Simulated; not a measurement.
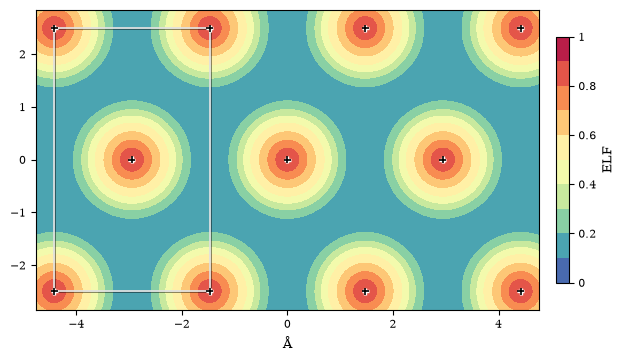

The ELF on a plane through atoms (crosses mark nuclei in the plane).

All numbers below come from an electronic-structure code, DFT r2SCAN, scalar-relativistic, plane waves, PAW.

Candidates:
A. Ag, a = 2.95 Å, b = 2.95 Å, c = 4.02 Å, α = 90.00°, β = 90.00°, γ = 90.00°. Space group I4/mmm; a structure from a database of computed crystals, not necessarily the ambient phase; changed on purpose from its base cell (biaxial strain in the a-b plane, c and atoms relaxed: +1.5 %).
B. CoSn3, a = 7.21 Å, b = 7.21 Å, c = 7.21 Å, α = 90.00°, β = 90.00°, γ = 90.00°. Space group Fm-3m; started from the BiF3 (D0_3)_225 prototype, which need not be the ambient phase; spin-polarised.
C. AlNi, a = 2.86 Å, b = 2.86 Å, c = 2.87 Å, α = 90.00°, β = 90.00°, γ = 89.99°. Space group P4/mmm; a cell that goes back to a database of computed crystals (as listed there, or changed since), not necessarily the ambient phase; computed without spin polarisation.

> Which candidate gave the map?

Candidate A: Ag on the (011) plane of the conventional cell, which holds Ag. Ag–Ag (2.89 Å): the ELF is about 0.15 at the midpoint: no shared electron pair shows on this line. Ag–Ag (2.95 Å): the ELF is about 0.15 at the midpoint (no localised pair shows between them).

Cost: 3 timed runs behind this (r2SCAN cell relaxation; inputs of 2 to 4 atoms) took 62 s to 4.7 min of wall time each, on one thread of Intel Xeon 6975P-C (Granite Rapids) or Intel Xeon Platinum 8488C (Sapphire Rapids). The hosts were shared with other jobs. The program was a development build.
